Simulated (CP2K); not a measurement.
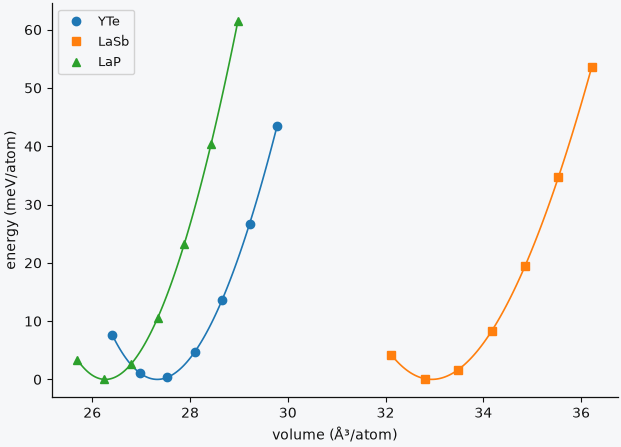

The figure shows the energy against volume, with one curve for each compound, for LaP, LaSb and YTe (all in space group Fm-3m (No. 225)).

Computed with CP2K 2026.2: DFT in Gaussian orbitals with a plane-wave density, no spin polarisation; energies at scaled volumes of the given cell, shape and fractions fixed, counted from the fit's minimum, third-order Birch-Murnaghan fit. Level: LDA.

| setting | value |
| --- | --- |
| occupations | Fermi–Dirac |
| potentials | GTH PADE with UZH TZVP basis |
| density cutoff | 6123 eV |

Settings that differ: YTe: k mesh 8×8×8, smearing width 0.05 eV; LaSb: k mesh 7×7×7, smearing width 0.1 eV; LaP: k mesh 8×8×8, smearing width 0.1 eV.

Tabulate the plotted points.

YTe:
| volume (Å³/atom) | energy (meV/atom) |
| --- | --- |
| 26.41 | 7.66 |
| 26.97 | 1.13 |
| 27.53 | 0.34 |
| 28.09 | 4.68 |
| 28.66 | 13.63 |
| 29.22 | 26.68 |
| 29.78 | 43.43 |

LaSb:
| volume (Å³/atom) | energy (meV/atom) |
| --- | --- |
| 32.12 | 4.20 |
| 32.80 | 0.12 |
| 33.49 | 1.67 |
| 34.17 | 8.28 |
| 34.85 | 19.45 |
| 35.54 | 34.71 |
| 36.22 | 53.66 |

LaP:
| volume (Å³/atom) | energy (meV/atom) |
| --- | --- |
| 25.70 | 3.33 |
| 26.25 | 0.01 |
| 26.79 | 2.60 |
| 27.34 | 10.56 |
| 27.89 | 23.31 |
| 28.43 | 40.43 |
| 28.98 | 61.45 |

Time and hardware: 3 timed runs behind this (LDA equation of state; inputs of 2 atoms) took 5.4 to 8.4 min of wall time each, on one thread of Arm Neoverse V2. The hosts were shared, so the times are rough.
